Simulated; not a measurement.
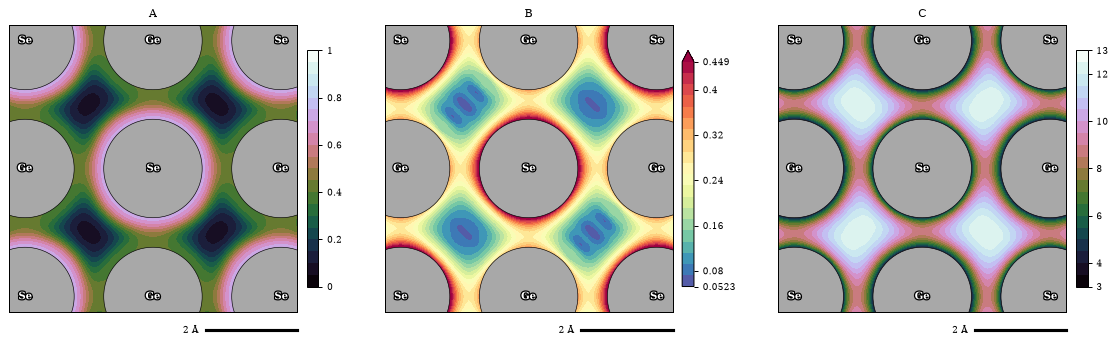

GeSe: 3 fields on the (001) plane of the conventional cell, with unlabelled colour scales. Grey discs cover the atomic cores.

Space group Fm-3m; a cell that goes back to a database of computed crystals (as listed there, or changed since), not necessarily the ambient phase.

The calculation used an electronic-structure code, Kohn-Sham DFT of a periodic cell, PBE, built-in PAW.

Question: Which field does each panel show? The fields are: electron localisation function, electrostatic potential energy of an electron and valence pseudo-density.

Answer: Panel A: electron localisation function. Panel B: valence pseudo-density. Panel C: electrostatic potential energy of an electron (low next to the atoms, rising into the space between them). From the grid: Ge–Se (2.81 Å): ρ is about 0.28 e/Å³ halfway; the ELF is about 0.50 at the midpoint.

The PBE single point behind this (2 atoms in its input) needed 0.91 s on 2 threads of Arm Neoverse V2, with a peak memory of 0.32 GiB. The host was shared, so the time is rough. The program was a development build.
